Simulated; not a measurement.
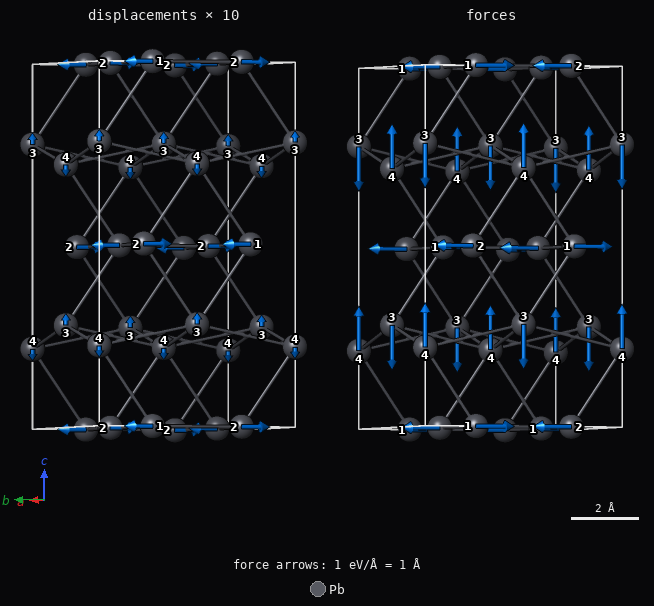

Left: a symmetric starting cell of Pb (made from another compound by putting Pb in place of Si), with blue arrows for the displacements applied to it (without the part that the change of the cell carries along). Right: the displaced structure with the computed forces. Besides, the cell is strained by +0.6 % along b, −0.8 % along a, −1.1 % along c (volume −1.3 %). The picture is a ball-and-stick view of the conventional cell (4 times the calculation's cell), seen from a free direction. Lengths and directions refer to the drawn axes.

Level of theory: DFT PBEsol, scalar-relativistic, plane waves, PAW. (plane-wave cutoff 420 eV; k-point mesh 10 × 10 × 10; occupations gaussian; smearing width 0.1 eV; no spin polarisation)

Q: Where do the forces point?

A: Atoms are displaced by up to 0.09 Å (root mean square over those that move 0.07 Å) relative to the cell: Pb2 0.09 Å along −b. No relaxation follows. The starting cell wasn't computed here and needn't be at equilibrium, so the pressure needn't be due to the change alone. Near-neighbour distances before and after: Pb–Pb 2.877 → 3.081 Å, Pb–Pb 2.981 → 2.880 Å, Pb–Pb 2.895 → 2.860 Å, Pb–Pb 3.231 → 3.263 Å. The space group stays Fmmm (No. 69). The pressure is 19.3 GPa (not all of it need come from the change, since the unchanged cell can be under pressure at this level too). The principal stresses (compression positive) are 16.0 GPa along b and 20.9 GPa across it. The largest forces, 1.4 eV/Å, act on Pb3 and Pb4; on Pb3 it points along −c. The forces mostly point back along the displacements (cosine −0.90).

The PBEsol single point behind this (4 atoms in its input) took 58 s (wall time) on one thread (processor not recorded). The command was `dft run input.yaml --threads 1 --pin off --max-ram 1331MiB --backend cpu --events-out ev --progress --plain --runs-dir out`. The program was a development build.
